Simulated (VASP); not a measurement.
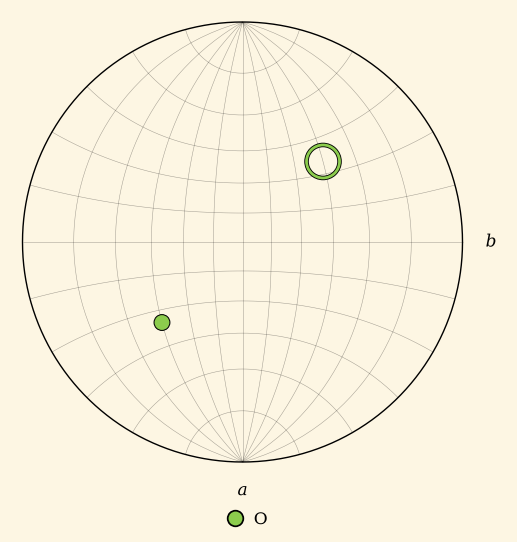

Crystal: Cu2O, coordinates from a relaxation with VASP, VASP Kohn-Sham DFT of a periodic cell, optB88-vdW, VASP PAW PBE potentials, recommended. Directions from one copper atom at (1/4, 3/4, 1/4) to its bonded neighbours, in stereographic projection down c (filled: above the plane of the page or in it, open: below). Geometry calculated from the standardised cell; symmetry tolerance 0.002 Å.

Neighbours are counted up to 2.38 Å for O.

```yaml
crystal:
  lattice:
    - [4.29577, 0.00000, 0.00000]
    - [0.00000, 4.29577, 0.00000]
    - [0.00000, 0.00000, 4.29577]
  atoms:
    - { symbol: Cu, position: [0.25000, 0.75000, 0.25000] }
    - { symbol: Cu, position: [0.25000, 0.25000, 0.75000] }
    - { symbol: Cu, position: [0.75000, 0.25000, 0.25000] }
    - { symbol: Cu, position: [0.75000, 0.75000, 0.75000] }
    - { symbol: O, position: [0.00000, 0.00000, 0.00000] }
    - { symbol: O, position: [0.50000, 0.50000, 0.50000] }
```

How many neighbours are there, and at what angles?

2: 2 O at 1.86 Å. Angles between bonds: 180° (1×).

What is the site's symmetry in the crystal?

Point group -3m (D3d), order 12: one threefold axis, three twofold axes, three mirror planes, an inversion centre. In Pn-3m, No. 224, origin choice 1 this is Wyckoff position 4c.

Cost: the optB88-vdW cell relaxation behind this (6 atoms in its input) took 5.4 min of wall time on one MPI rank of Intel Xeon Platinum 8375C (Ice Lake). The command was `mpirun -np 1 vasp_std > vasp.out`. The host was shared with other jobs, which can slow a run.
